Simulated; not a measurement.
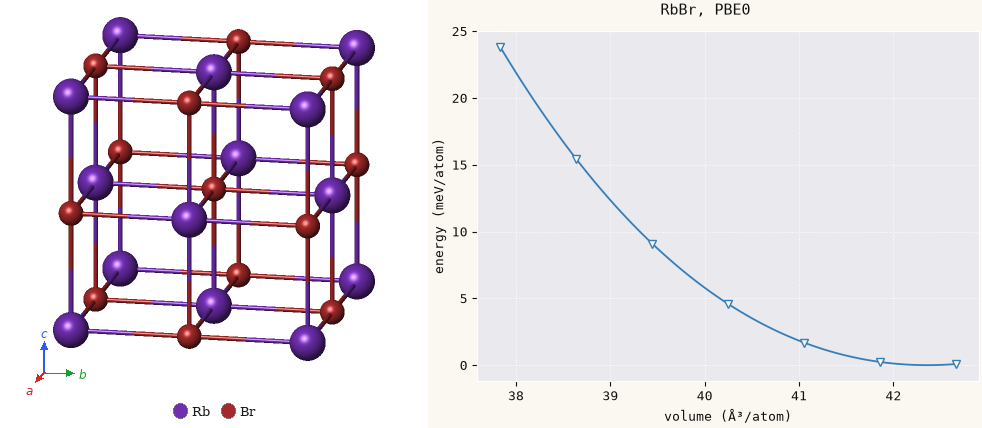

The plot gives the computed energy against volume for RbBr, space group Fm-3m (No. 225). The conventional cell is drawn beside the plot.

Starting cell:
```
Rb Br
1.0
     0.00000    3.42700    3.42700
     3.42700    0.00000    3.42700
     3.42700    3.42700    0.00000
Rb Br
1 1
Direct
  0.00000 0.00000 0.00000
  0.50000 0.50000 0.50000
```

How it was computed, with an electronic-structure code: plane-wave DFT, no spin polarisation; energies at scaled volumes of the given cell, shape and fractions fixed, counted from the fit's minimum, third-order Birch-Murnaghan fit. Level: PBE0.

k mesh 4×4×4; occupations Fermi–Dirac; smearing width 0.05 eV; potentials built-in PAW; wave cutoff 420 eV; density cutoff 1680 eV.

This calculation gives: equilibrium volume 42.36 Å³/atom and bulk modulus 12.6 GPa.

Now Rb is replaced by Li on all its sites, which gives LiBr in the same structure. Predict the effect.

The equilibrium volume falls from 42.36 to 20.45 Å³/atom (−52 %) and the bulk modulus rises from 12.6 to 27.5 GPa (+118 %).

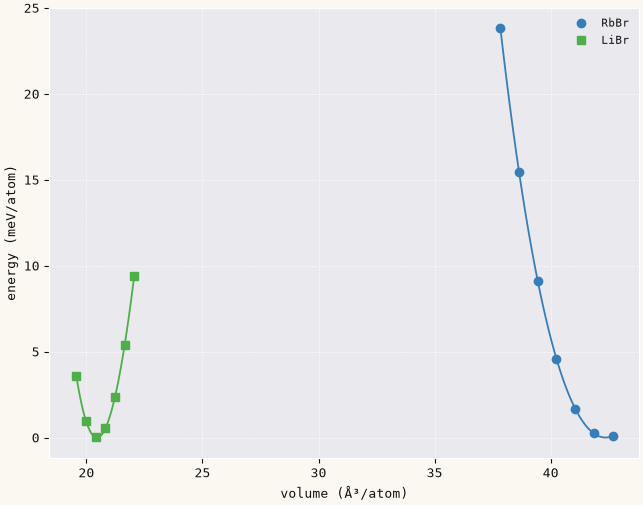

The two results together.

V0 and the bulk modulus come from third-order Birch–Murnaghan fits.

Cost: of two timed runs behind this (PBE0 equation of state; inputs of 2 atoms), the shorter needed 99 s of wall time and the longer 3.7 min, on 2 threads of AMD EPYC 7R13 (Zen 3). The hosts were shared, and the program was a development build.
